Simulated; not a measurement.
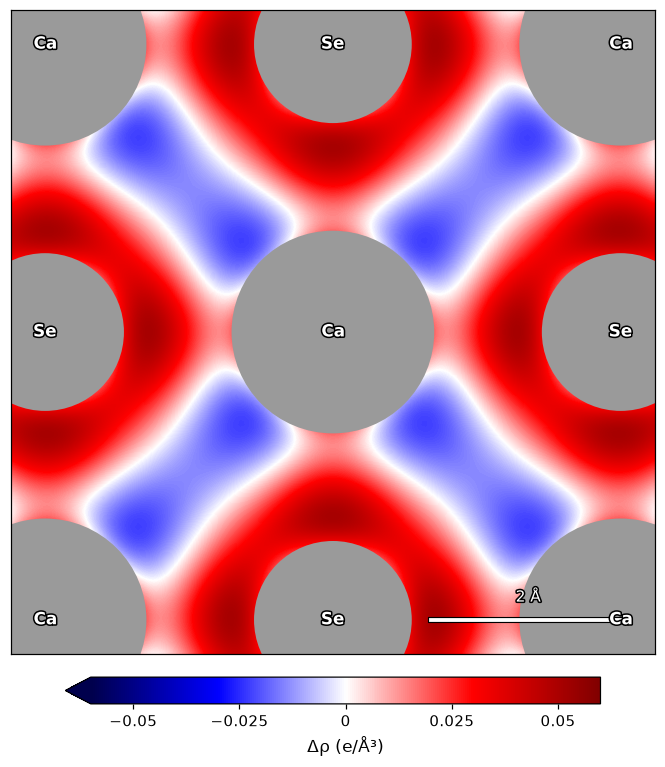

Figure. CaSe. Bonding charge density, ρ(crystal) − Σ ρ(neutral atoms): a map on the (100) plane of the conventional cell, with grey discs over the atomic cores. Cores are masked to 1.0 Å (Ca) and 0.8 Å (Se).

Space group Fm-3m.

All numbers below come from an electronic-structure code, DFT PBE, scalar-relativistic, plane waves, PAW.

Core electrons are frozen (PAW), so the fields are smoothed inside the atomic spheres.

### Describe the bonding charge.

Ca–Se (2.96 Å): Δρ is +0.03 e/Å³ at the midpoint. Over the whole cell, outside the masked cores, the largest gain, 0.05 e/Å³, lies 1.0 Å from a selenium nucleus, and the largest loss, 0.03 e/Å³, lies 1.3 Å from a calcium nucleus. The rearranged charge, half the integral of |Δρ|, is about 0.23 e an atom. Bader charges: Ca +1.45 and Se −1.45 e.

Run time: 6.2 s on 1 thread of AMD EPYC 9R45 96-Core Processor (Zen 5), with other jobs on the host, peak memory 0.36 GiB.
